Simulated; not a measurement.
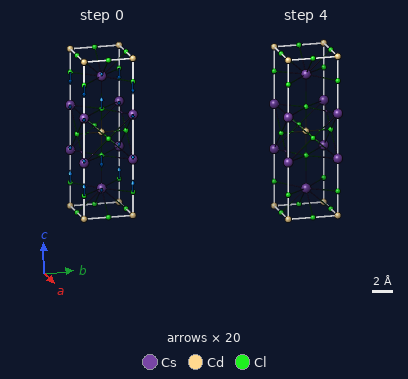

The structure of solid Cs2CdCl4 (set up in I4/mmm) before (left) and after (right) a relaxation, at one scale. The blue arrows give the displacements (the part carried along by the change of the cell is left out), 20 times their true length.

Style: ball-and-stick. Shown: the conventional cell (2 times the calculation's cell), slightly off an axis. Lengths and directions refer to the drawn axes.

Method: DFT, PAW plane waves, r2SCAN.

Input
```yaml
crystal:
  lattice:
    - [0.0, 5.223569, 0.0]
    - [5.223569, 0.0, 0.0]
    - [2.611785, 2.611785, -8.381545]
  atoms:
    - { symbol: Cs, position: [0.357, 0.357, 0.286] }
    - { symbol: Cs, position: [0.643, 0.643, 0.714] }
    - { symbol: Cd, position: [0.0, 0.0, 0.0] }
    - { symbol: Cl, position: [0.149, 0.149, 0.702] }
    - { symbol: Cl, position: [0.851, 0.851, 0.298] }
    - { symbol: Cl, position: [0.5, 0.0, 0.0] }
    - { symbol: Cl, position: [0.0, 0.5, 0.0] }
  symmetry: { tolerance: 0.0003 }
kpoints:
  mp_grid: { grid: [4, 4, 4], shift: [0, 0, 0] }
magnetization:
  spin_polarized: false
scf:
  occupations: { method: gaussian, width: 0.0727 }
hamiltonian:
  pseudopotentials: { kind: paw }
  xc: r2scan
basis:
  ecutwfc: 500
output:
  forces: true
  stress: true
  eigenvalues: true
relax:
  max_steps: 40
  cell: {}
```

Launched with:
```bash
dft run input.yaml --threads 1 --pin off --max-ram 2560MiB --backend cpu --events-out ev --progress --plain --runs-dir out
```

> Describe what moved and what it gained.

After 3 accepted moves (4 points after the start) the energy has fallen by 12.7 meV per atom. Largest force component: 0.65 eV/Å at the start, 0.0054 eV/Å at the end. The pressure goes from 1.66 to −0.01 GPa. At 1 point the geometry stayed and the basis and grid were re-selected for the new cell (energy shift of 0.1 meV per atom at most each time). The largest moves relative to the cell, 0.070 Å, are those of Cl4 and Cl5. Cl5 goes along −c. By element the largest moves are Cl 0.070 Å, Cs 0.025 Å. Cd stays in place. The drawn cell changes as follows: a = b 5.224 → 5.296 Å (+1.4 %), c 16.763 → 16.981 Å (+1.3 %); the volume changes by +4.1 %. Some distances before and after: Cd3–Cl4 2.498 → 2.600 Å, Cs1–Cl5 3.695 → 3.750 Å, Cd3–Cl6 2.612 → 2.648 Å, Cs1–Cl6 3.545 → 3.576 Å. Among the angles between lasting bonds that change: Cs2–Cl4–Cs2 176.9° → 174.0°. The space group stays I4/mmm (No. 139). The run took about 90 core-seconds on a shared host.
